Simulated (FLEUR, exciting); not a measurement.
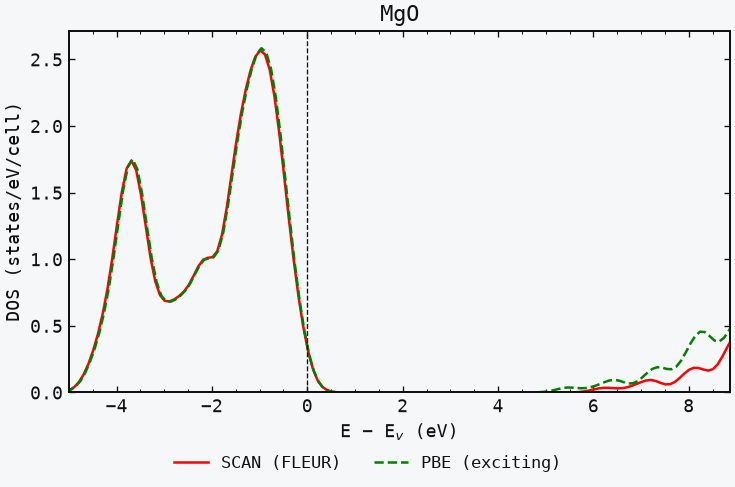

Total densities of states of rocksalt MgO, space group Fm-3m (No. 225), 2 atoms in the primitive cell (cubic a = 4.194 Å), by two methods on the same cell. The DOS curves are built from the levels of the k mesh with Gaussians 0.55 eV wide, which also blur the band edges; ripples of that width can come from the mesh. Each is counted from its own valence-band top.

Question: What changes from one method to the other?

Answer: SCAN (FLEUR) gives a gap of 5.62 eV and PBE (exciting) gives a gap of 4.87 eV.

Settings. SCAN (FLEUR): all-electron, no spin polarisation, no spin-orbit coupling, 11×11×11 k mesh, Fermi-Dirac smearing of 0.05 eV (FLEUR MaX-R8.1 (later development tree)). PBE (exciting): all-electron LAPW+lo, shipped species files, valence relativity iora*, no spin polarisation, no spin-orbit coupling, 11×11×11 k mesh, Fermi-Dirac smearing of 0.05 eV (exciting sodium).

Gaps are the smallest over all k points computed. The two runs differ in program as well. LDA, GGA and most meta-GGA functionals understate gaps. The cell is a database's computed one. SCAN (FLEUR): the meta-GGA is that of a development version, with a GGA for the radial functions and cores and without core tails.

Wall-clock with 2 atoms in the input: SCAN band structure in FLEUR, 36 s on one thread of Arm Neoverse V1. Time covers all that its run computed. The hosts were shared with other jobs.
